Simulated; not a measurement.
# Geometry relaxation of MoTe₂ (part 2 of 2)

Continued. System: MoTe₂ (slab, 3 atoms in the cell). Method: DFT PBE+D3(BJ), scalar-relativistic, plane waves, PAW, no spin polarisation; cutoff 420 eV, 12×12×1 k-mesh, Gaussian smearing of 0.02 eV. The structure derives from an entry of the Crystallography Open Database. It belongs to a series of runs on one base structure; here: biaxial strain +0.040, atoms relaxed.

Geometry of the input (Å; fractional positions):
```
3.6440  0.0000  0.0000
-1.8220  3.1558  0.0000
0.0000  0.0000  33.2702
Te 0.3333  0.6667  0.4454
Mo 0.6667  0.3333  0.5000
Te 0.3333  0.6667  0.5546
```

```
NSCF: frozen V_eff on 25 k-points
SCF converged after 4 iterations
Free energy (F): -18917.809376 eV
Harris-Foulkes:  -18917.809376 eV  (|F-HF|=1.00e-8)
Internal energy: -18917.809376 eV  (E = F + TS)
E sigma→0 (E₀):  -18917.809376 eV
Fermi energy:    -4.567018 eV
--- Per-component energies (eV) ---
  E_band       = -1362.998640
  E_kinetic    = 801.246019
  E_local      = -111927.130634  (includes V_loc(G=0)·N_el)
  E_nonlocal   = -476.426838
  E_hartree    = 55790.316254
  E_xc         = -431.224147
  E_vxc        = -436.161526  (∫ρ·V_xc dr)
  E_paw        = -12526.889056  (= ΣΔE_a)
  E_vpaw       = -905.166492  (= ΣTr[D̂ρ^β])
  E_aug_tail   = -0.000357  (compensation charges beyond the density's cutoff)
  E_ewald      = 49853.422141
  E_disp       = -1.122757  (pairwise vdW)
  E_smearing   = -0.000000  (= −TS)
  E_closure    = -0.000000  (closes the sum)
  Σ components = -18917.809376   (vs F -18917.809376, Δ=0.00e0)
--- Forces (eV/Å), atoms counted from 1 ---
  atom   1  Te     0.00000000    -0.00000000     0.00235096
  atom   2  Mo     0.00000000     0.00000000     0.00000000
  atom   3  Te     0.00000000    -0.00000000    -0.00235096
  max |Σ_I F_I| component: 2.31e-18 eV/Å
--- 2D stress c σ (N/m, compression-positive) ---
       -3.693289       0.000000       0.000000
       -0.000000      -3.693289       0.000000
        0.000000       0.000000       0.000000
  P = ½ c Tr σ = -3.6933 N/m
--- Band table (eV; the first three rows and the last of 19) ---
  k-point 0: bands = ["-65.7032", "-41.4303", "-41.4303", "-41.4185", "-41.4185", "-41.3652", "-41.3652", "-41.3538", "-41.3538", "-41.3401", "-41.3293", "-39.7986", "-39.7426", "-39.7426", "-17.2899", "-16.2786", "-9.7009", "-6.7729", "-6.7729", "-6.3366", "-5.9778", "-5.9778", "-5.1704", "-2.1515", "-2.1515", "-1.8575", "-1.8575", "-0.7034"]
  k-point 1: bands = ["-65.7029", "-41.4295", "-41.4291", "-41.4194", "-41.4176", "-41.3657", "-41.3653", "-41.3553", "-41.3539", "-41.3397", "-41.3287", "-39.7951", "-39.7494", "-39.7437", "-17.2056", "-16.2224", "-9.6074", "-6.9715", "-6.7030", "-6.6399", "-6.0957", "-5.7640", "-5.1994", "-2.4881", "-2.3227", "-2.0602", "-2.0425", "-0.5252"]
  k-point 2: bands = ["-65.7019", "-41.4274", "-41.4260", "-41.4221", "-41.4151", "-41.3671", "-41.3656", "-41.3590", "-41.3542", "-41.3387", "-41.3273", "-39.7855", "-39.7681", "-39.7470", "-16.9621", "-16.0607", "-9.3503", "-7.4961", "-7.1242", "-6.5043", "-6.3850", "-5.6890", "-5.3355", "-3.0208", "-2.9054", "-2.4777", "-1.8527", "-0.2120"]
  k-point 18: bands = ["-65.6971", "-41.4316", "-41.4156", "-41.4105", "-41.4102", "-41.3818", "-41.3693", "-41.3586", "-41.3575", "-41.3356", "-41.3208", "-39.8293", "-39.7901", "-39.7402", "-15.3708", "-15.0224", "-9.2148", "-9.0895", "-8.5570", "-7.8880", "-7.6546", "-6.5145", "-5.0096", "-4.1245", "-2.9145", "-2.6352", "-1.1611", "0.0185"]
--- Relaxed structure (5 steps of the walk, 4 accepted, 0 SCFs on fresh bases) ---
  F+E_penalty+E_count = -18917.80937634 eV   max|allowed force component| = 2.351e-3 eV/Å
  cell:  # Å, volume = 382.6082 Å³
    - [3.6440478814004256, 0.0, 0.0]
    - [-1.8220239407002128, 3.1558380378996316, 0.0]
    - [0.0, 0.0, 33.2702079551]
  atoms:
    - { symbol: Te, position: [0.3333333333333333, 0.6666666666666666, 0.4468927241760518] }
    - { symbol: Mo, position: [0.6666666666666666, 0.3333333333333333, 0.5] }
    - { symbol: Te, position: [0.3333333333333333, 0.6666666666666666, 0.5531072758239483] }
```

Trajectory as extended XYZ (Å, eV, eV/Å), 5 frames, from step=1 to step=5
```
3
Lattice="3.6440 0.0000 0.0000 -1.8220 3.1558 0.0000 0.0000 0.0000 33.2702" Properties=species:S:1:pos:R:3:forces:R:3 step=1 energy=-18917.77674
Te    0.0000    2.1039   14.8181    0.0000   0.0000   0.6349
Mo    1.8220    1.0519   16.6351    0.0000   0.0000   0.0000
Te    0.0000    2.1039   18.4521    0.0000   0.0000  -0.6349
3
Lattice="3.6440 0.0000 0.0000 -1.8220 3.1558 0.0000 0.0000 0.0000 33.2702" Properties=species:S:1:pos:R:3:forces:R:3 step=2 energy=-18917.56959 accepted=F
Te    0.0000    2.1039   14.9940    0.0000   0.0000  -2.0227
Mo    1.8220    1.0519   16.6351    0.0000   0.0000   0.0000
Te    0.0000    2.1039   18.2762    0.0000   0.0000   2.0227
3
Lattice="3.6440 0.0000 0.0000 -1.8220 3.1558 0.0000 0.0000 0.0000 33.2702" Properties=species:S:1:pos:R:3:forces:R:3 step=3 energy=-18917.80829
Te    0.0000    2.1039   14.8594    0.0000   0.0000   0.1205
Mo    1.8220    1.0519   16.6351    0.0000   0.0000   0.0000
Te    0.0000    2.1039   18.4108    0.0000   0.0000  -0.1205
3
Lattice="3.6440 0.0000 0.0000 -1.8220 3.1558 0.0000 0.0000 0.0000 33.2702" Properties=species:S:1:pos:R:3:forces:R:3 step=4 energy=-18917.80937
Te    0.0000    2.1039   14.8692    0.0000   0.0000  -0.0103
Mo    1.8220    1.0519   16.6351    0.0000   0.0000   0.0000
Te    0.0000    2.1039   18.4011    0.0000   0.0000   0.0103
3
Lattice="3.6440 0.0000 0.0000 -1.8220 3.1558 0.0000 0.0000 0.0000 33.2702" Properties=species:S:1:pos:R:3:forces:R:3 step=5 energy=-18917.80938
Te    0.0000    2.1039   14.8682    0.0000   0.0000   0.0024
Mo    1.8220    1.0519   16.6351    0.0000   0.0000   0.0000
Te    0.0000    2.1039   18.4020    0.0000   0.0000  -0.0024
```

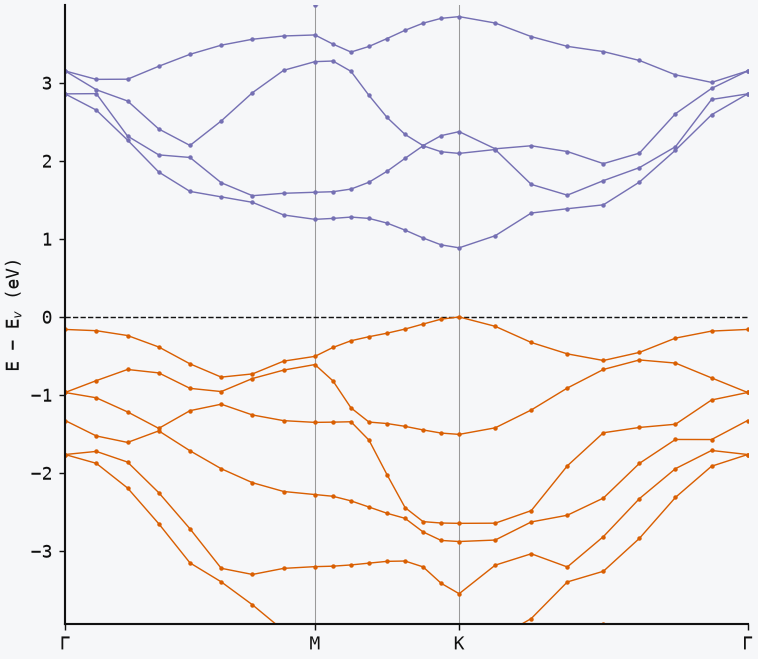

Band structure along Γ–M–K–Γ, with energies from the valence-band top. There is a gap of 0.89 eV on this path, direct, at K.

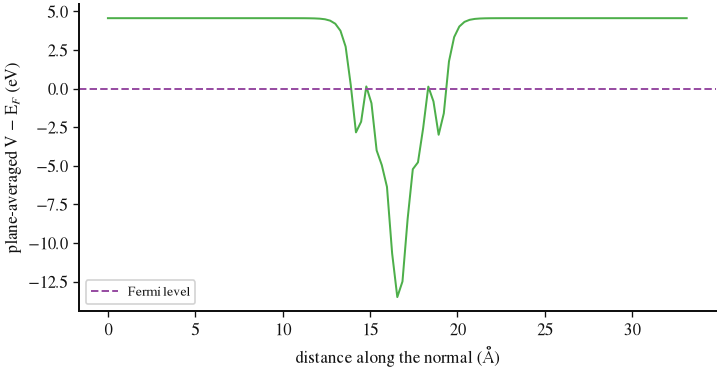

Plane average of the electrostatic potential energy of an electron across the cell, from the Fermi level. The vacuum level lies 4.57 eV above the Fermi level.

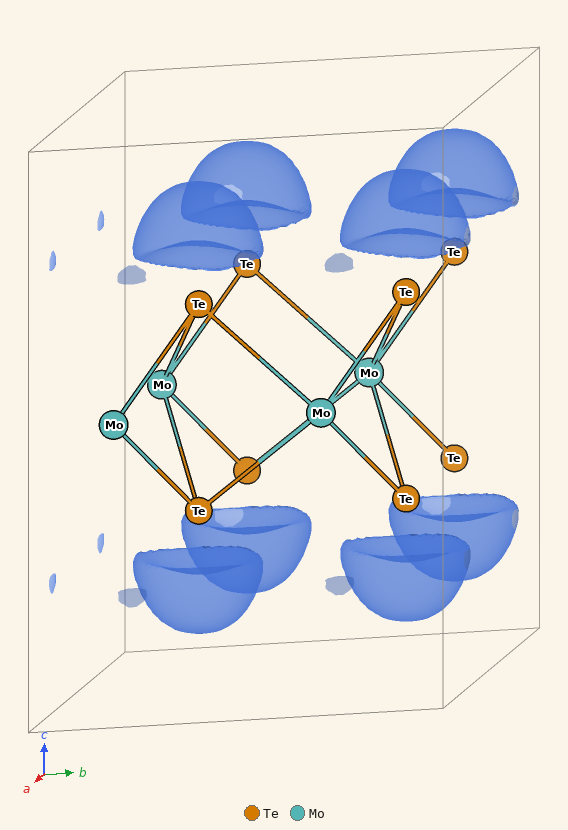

Isosurface of the electron localisation function at 0.7 (blue), seen slightly off an axis. Core shells and regions of very low density are left out. Sticks mark near contacts. Profiles from the grid: Te–Mo (2.75 Å): the ELF is about 0.55 at the midpoint. The plotted fields are those of the smooth pseudo-waves, so they aren't physical inside the PAW spheres.

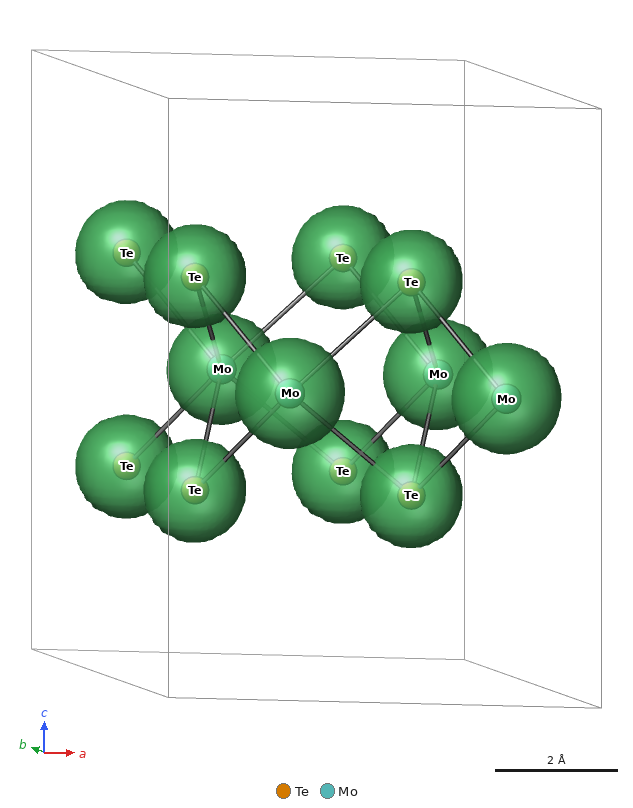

Isosurface of the valence pseudo-density at 1 e/Å³ (green), seen slightly off an axis. Sticks mark near contacts. At this value the density breaks into separate islands; it holds about 65 % of the electrons treated as valence (semicore included). It is pinched off along the Te–Mo (2.75 Å) contacts. On the grid the lowest density along these lines, outside the cores, is 0.43 e/Å³ (Te–Mo, 2.75 Å).

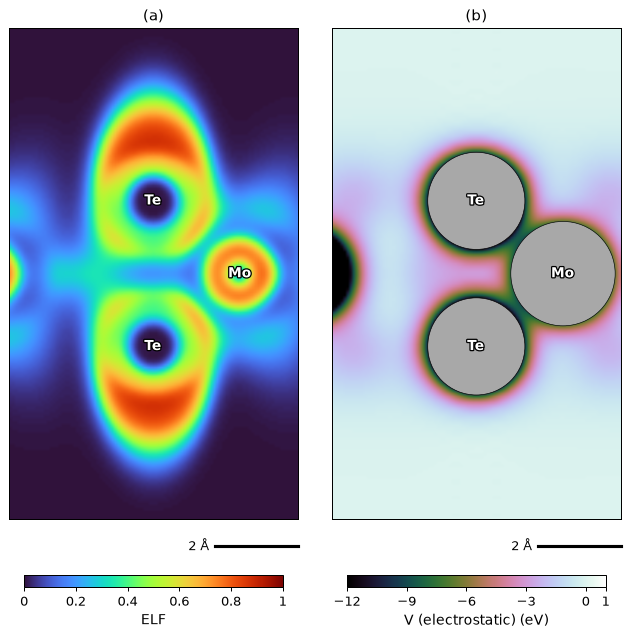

(a) electron localisation function; (b) electrostatic potential energy of an electron on the (110) plane of the calculation cell, a cut from vacuum to vacuum. Grey discs, where drawn, cover atomic cores. Te–Mo (2.75 Å): the ELF is about 0.55 at the midpoint. The strong features right at Mo lie inside the PAW spheres (semicore, d or f shells) and say nothing about bonding.

Key numbers

| quantity | value |
| --- | --- |
| outcome | converged |
| electrons treated | 46 |
| free energy | −18917.8094 eV |
| vacuum level above the Fermi level, top face | 4.57 eV |
| vacuum level above the Fermi level, bottom face | 4.57 eV |
| Fermi energy | −4.567 eV |
| gap on the k-point mesh | 0.89 eV |
| gap on the band path | 0.89 eV |
| final volume | 382.61 Å³ |
| vacuum level above the Fermi level (upper face) | 4.57 eV |
| largest force (length of the vector) at the end | 0.002 eV/Å |
| hardware | 2 threads of Intel Xeon @ 2.50GHz (Skylake/Cascade Lake), 32 GiB of memory available, shared host |
| wall time | 89 s (CPU time 2.9 min) |
| peak memory | 0.7 GiB |

The program warns: the SCF threshold is looser than advised for the printed stress. Spin-orbit coupling is left out, which matters for Te.
